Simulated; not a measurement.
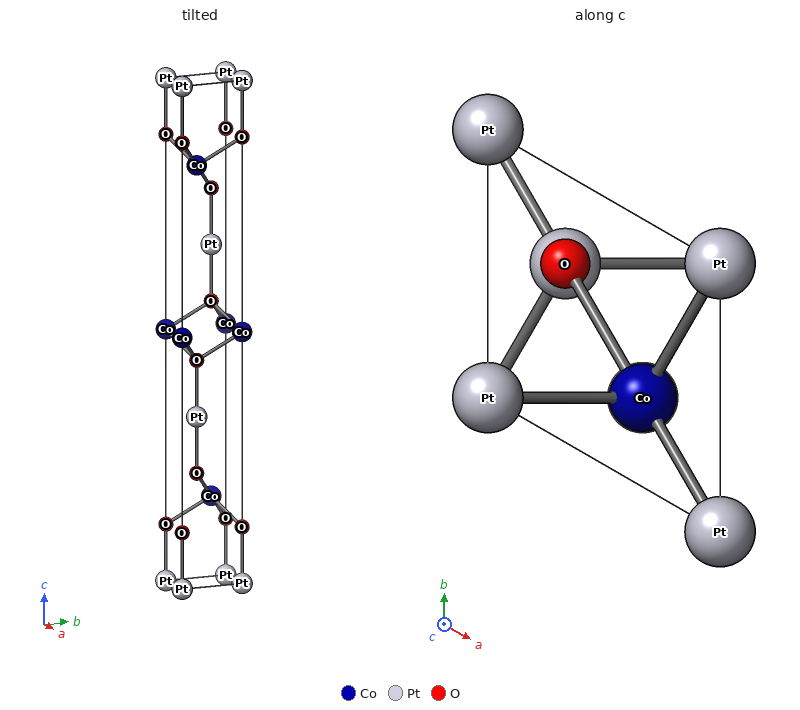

The image is a ball-and-stick drawing of a crystal, viewed slightly off an axis and along the c axis. The wireframe shows the conventional unit cell. Cell: a = 2.82 Å, b = 2.82 Å, c = 17.79 Å, α = 90.00°, β = 90.00°, γ = 120.00°.

It derives from a structure listed in the Materials Project. Earlier steps of the study may have refined or changed the cell and positions. It was run through an electronic-structure code as a DFT input.

Q: Summary of the structure:

A: Formula: CoPtO₂. The lattice is rhombohedral (trigonal R) and the space group R-3m (No. 166). Among the common structure types it is delafossite (3R) type. Content of the cell: 3 Co, 3 Pt, 6 O (Z = 3). Each Co has six O in a distorted octahedral arrangement at about 1.9 Å. The Pt atoms are each bonded to two O in a linear arrangement at about 2.0 Å. About every O there are three Co and one Pt in a distorted tetrahedral arrangement (about 1.9 Å to Co, 2.0 Å to Pt). Some metal-metal contacts may not be counted. The bonds build a three-dimensional framework.

Results below were computed with DFT r2SCAN, scalar-relativistic, plane waves, PAW; the settings were a plane-wave cutoff of 500 eV, k-points about 0.14 Å⁻¹ apart, Gaussian smearing of 0.1 eV, no spin polarisation (a spin-restricted run, not always the ground state).

Q: What is the electronic character?

A: No gap: in this calculation bands cross the Fermi level.

Q: Predict the Bader charges.

A: Co +1.47 e; Pt +0.49 e; O -0.98 e.

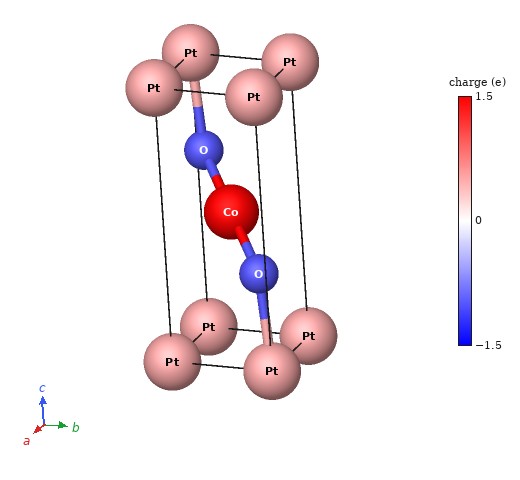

The atoms coloured by those charges. The run's cell of 4 atoms is drawn in a reduced setting, so axes and origin can differ from the first picture.

Q: Does the calculation find this structure at rest?

A: Yes. All forces vanish to within 0.01 eV/Å. The pressure is 0.0 GPa, close to zero.

A run of the r2SCAN single point behind this (4 atoms in its input) took 4.7 min of wall time on one thread of Arm Neoverse V2. Launch command: `dft run input.yaml --threads 1 --pin off --max-ram 2560MiB --backend cpu --events-out ev --progress --plain --runs-dir out`. The host was shared, so the time is rough. The program was a development build.
